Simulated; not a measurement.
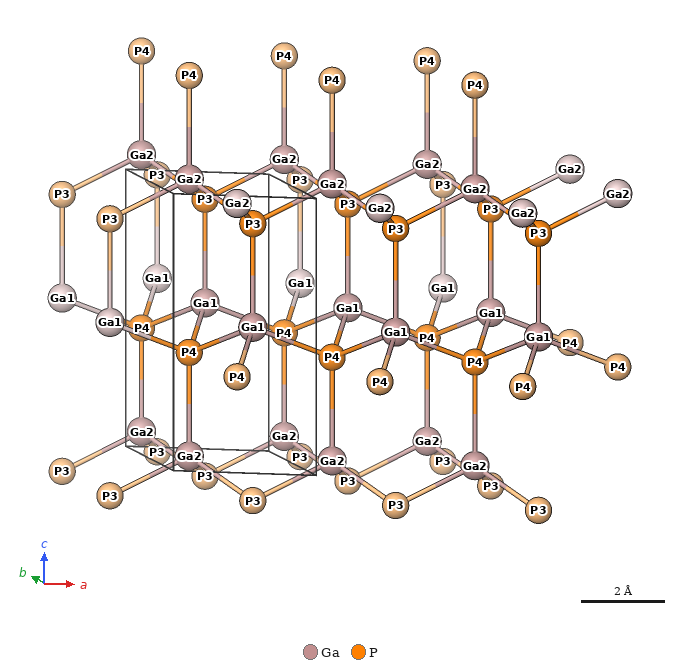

**Figure 1.** The structure as given in the input (ball-and-stick view of the cell of the calculation, repeated 3 × 2 × 1, seen slightly off an axis; neighbours outside the cell are drawn fainter; atoms are numbered from 1 in the order of the input). Near neighbours in the crystal (not all of them lie inside the picture): Ga has 4 P at 2.22 to 2.56 Å; P has 4 Ga at 2.22 to 2.56 Å.

## GaP: a failed or faulty run and its cure

System: GaP (P6₃mc, 4 atoms in the cell).
Method of run A: DFT, LDA, plane waves, PAW.

The structure derives from a Materials Project entry. Text and figures count atoms from 1; the logs count them from 0 in places.

Input, run A:
```yaml
crystal:
  lattice:
    - [3.5343813739, 0.0, 0.0]
    - [-1.7671906869, 3.0608640564, 0.0]
    - [0.0, 0.0, 6.8395673484]
  atoms:
    - { symbol: Ga, position: [0.6666666667, 0.3333333333, 0.50005449] }
    - { symbol: Ga, position: [0.3333333333, 0.6666666667, 5.449e-05] }
    - { symbol: P, position: [0.6666666667, 0.3333333333, 0.87394551] }
    - { symbol: P, position: [0.3333333333, 0.6666666667, 0.37394551] }
basis:
  ecutwfc: 420
kpoints:
  mp_grid: { grid: [12, 12, 4] }
hamiltonian:
  xc: lda
scf:
  occupations: { method: gaussian, width: 0.05 }
  mixing: { algorithm: anderson, beta: 1.5, ndim: 1, preconditioner: none }
  max_iter: 75
output:
  forces: true
  eigenvalues: true
  stress: true
```

Launched with:
```bash
dft run input.yaml --threads 1 --pin off --max-ram 2560MiB --backend cpu --events-out ev --progress --plain --runs-dir out
```

Hardware: 1 thread of Intel Xeon @ 2.50GHz (Skylake/Cascade Lake), 189 GiB of memory available, shared host.

Output (run A):
```
Error: invalid value for `scf.mixing.beta`: must be finite and in (0, 1]; got 1.5
```

**What should be changed in this input?**

This input holds a deliberate fault: mixing far too strong (`scf.mixing`). Undamped mixing lets the charge slosh. The program refused the input: “invalid value for `scf.mixing.beta`: must be finite and in (0, 1]; got 1.5”

A run of the same system that converges differs from this input as follows (lines with − go, lines with + come):
```diff
-  mixing: { algorithm: anderson, beta: 1.5, ndim: 1, preconditioner: none }
-  max_iter: 75
```

Output, shortened to warnings, some set-up lines, iterations and results (run B):
```
Basis set: ecut = 420 eV, 1445 PW (Γ)
Symmetry: 12 space group operations
k-points: 57 of 576 (time reversal used)
Initial density: superposition of atomic densities (neutral atoms: chi_scale 0, normalization atom), corrected by the library's trained network
[...]
SCF iter   1: F=—  HF=-8866.595877 eV  |F-HF|=—  |Δ(HF+E_count)|=         —  Δρ=5.96e-3  dr2=1.97e-2  ethr=1.77e-3  ⟨swp⟩=6.2  Hψ=6197  notcnv=0
SCF iter   2: F=—  HF=-8866.590959 eV  |F-HF|=—  |Δ(HF+E_count)|=   4.92e-3  Δρ=2.91e-3  dr2=5.00e-3  ethr=5.47e-5  ⟨swp⟩=2.4  Hψ=2282  notcnv=0
SCF iter   3: F=—  HF=-8866.589654 eV  |F-HF|=—  |Δ(HF+E_count)|=   1.30e-3  Δρ=5.95e-4  dr2=1.48e-4  ethr=1.39e-5  ⟨swp⟩=2.0  Hψ=1721  notcnv=0
SCF iter   4: F=—  HF=-8866.589535 eV  |F-HF|=—  |Δ(HF+E_count)|=   1.19e-4  Δρ=2.24e-4  dr2=2.86e-5  ethr=4.12e-7  ⟨swp⟩=2.0  Hψ=2284  notcnv=0
SCF iter   5: F=—  HF=-8866.589527 eV  |F-HF|=—  |Δ(HF+E_count)|=   7.62e-6  Δρ=5.29e-5  dr2=2.10e-6  ethr=7.94e-8  ⟨swp⟩=2.3  Hψ=2163  notcnv=0
SCF iter   6: F=-8866.589527 eV  HF=-8866.589527 eV  |F-HF|=7.28e-12  |Δ(HF+E_count)|=   1.51e-7  Δρ=9.96e-6  dr2=8.61e-8  ethr=2.78e-10  ⟨swp⟩=6.1  Hψ=6633  notcnv=0
SCF 1 converged in 6 iterations: F = -8866.589527 eV  dr2 = 8.61e-8
SCF converged after 6 iterations
Free energy (F): -8866.589527 eV
Harris-Foulkes:  -8866.589527 eV  (|F-HF|=7.28e-12)
Internal energy: -8866.589525 eV  (E = F + TS)
E sigma→0 (E₀):  -8866.589526 eV
Entropy (-TS):   -0.000002 eV (-0.000 meV/atom)
Fermi energy:    8.552712 eV
--- Per-component energies (eV) ---
  E_band       = -95.784805
  E_kinetic    = 380.690012
  E_local      = -4323.576948  (includes V_loc(G=0)·N_el)
  E_nonlocal   = 924.447462
  E_hartree    = 2003.838111
  E_xc         = -263.896982
  E_vxc        = -243.908045  (∫ρ·V_xc dr)
  E_paw        = -4904.209694  (= ΣΔE_a)
  E_vpaw       = -841.116690  (= ΣTr[D̂ρ^β])
  E_aug_tail   = -0.000272  (compensation charges beyond the density's cutoff)
  E_ewald      = -2687.572877
  E_core_change = 3.691663  (= ΣΔE_core)
  E_smearing   = -0.000002  (= −TS)
  E_closure    = 0.000000  (closes the sum)
  Σ components = -8866.589527   (vs F -8866.589527, Δ=0.00e0)
--- Forces (eV/Å), atoms counted from 1 ---
  atom   1  Ga     0.00000000     0.00000000     1.13750284
  atom   2  Ga    -0.00000000    -0.00000000     1.13750284
  atom   3  P      0.00000000     0.00000000    -1.13753197
  atom   4  P     -0.00000000    -0.00000000    -1.13753197
  max |Σ_I F_I| component: 5.83e-5 eV/Å
--- Stress (GPa, compression-positive) ---
       20.077343      -0.000000       0.000000
       -0.000000      20.077343      -0.000000
        0.000000       0.000000     -11.550052
  P = ⅓ Tr σ = 9.5349 GPa (95.349 kbar)
```

The two runs side by side:

| quantity | run A | run B |
| --- | --- | --- |
| outcome | refused | converged |
| free energy per atom (eV) | – | −2216.6474 |
| gap on the mesh (eV) | – | 0.21 |
| pressure (GPa) | – | 9.53 |
| volume per atom (Å³) | – | 18.50 |
| largest force (eV/Å) | – | 1.138 |
| SCF iterations | – | 6 |
| irreducible k-points | – | 57 |
| plane waves at Γ | – | 1445 |
